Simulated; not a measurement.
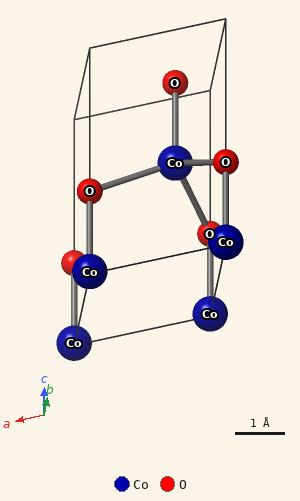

Lattice vibrations of crystalline CoO, space group P6₃mc (No. 186), at the zone centre. Style: ball-and-stick. Shown: the cell of the calculation, from a free direction.

Theory: DFT PBEsol, scalar-relativistic, plane waves, PAW.

Input
```yaml
crystal:
  lattice:
    - [3.0420120706, 0.0, 0.0]
    - [-1.5210060353, 2.6344597318, 0.0]
    - [0.0, 0.0, 5.2710553474]
  atoms:
    - { symbol: Co, position: [0.0, 0.0, 0.0101064974], spin: -2.07 }
    - { symbol: Co, position: [0.3333333333, 0.6666666667, 0.5101063364], spin: 2.07 }
    - { symbol: O, position: [0.0, 0.0, 0.3648939035], spin: 0.15 }
    - { symbol: O, position: [0.3333333333, 0.6666666667, 0.8648942626], spin: -0.15 }
basis:
  ecutwfc: 420
kpoints:
  mp_grid: { grid: [18, 18, 8] }
hamiltonian:
  xc: pbesol
scf:
  occupations: { method: gaussian, width: 0.2 }
output:
  eigenvalues: true
  populations: true
magnetization:
  spin_polarized: true
phonons:
  method: dfpt
  eigenvectors: true
```

Command:
```bash
dft run input.yaml --threads 2 --pin off --max-ram 6144MiB --backend cpu --events-out ev --progress --plain --runs-dir out
```

The frequencies depend somewhat on the k-mesh and the smearing.

Q: List the optical modes.

A: The calculation's cell holds 4 atoms, so there are 9 optical modes, in 6 levels. The optical modes span 2E₂ + 2B₁ + E₁ + A₁. No level is unstable.

```tsv
level	symmetry	frequency (cm⁻¹)	activity
1	E₂	46	Raman-active
2	B₁	174	silent
3	E₁	337	infrared- and Raman-active
4	E₂	400	Raman-active
5	A₁	447	infrared- and Raman-active
6	B₁	506	silent
```

In this calculation the crystal has no gap, so free carriers would screen its infrared response.

The displacement patterns (one member of each degenerate set):

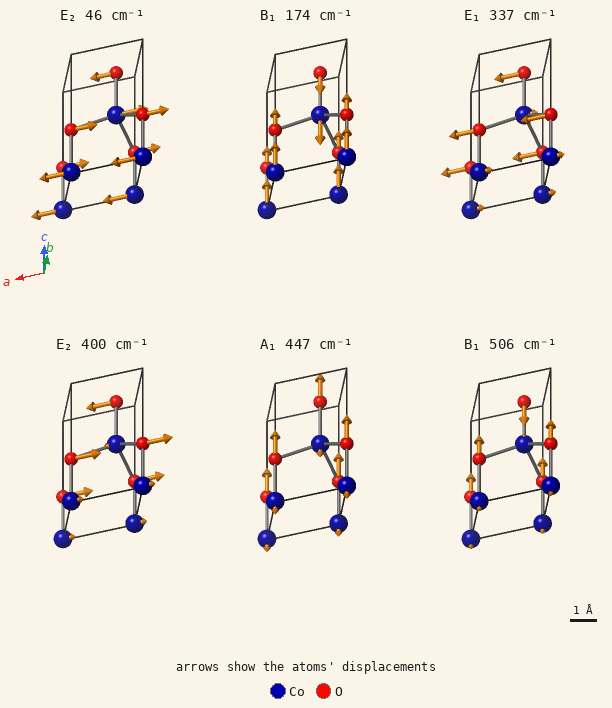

Cost: a run of the PBEsol phonon calculation behind this needed 8.2 min of wall time on 2 threads of Intel Xeon 6975P-C (Granite Rapids), with a peak memory of 4 GiB. The host was shared, so the time is rough. The program was a development build.
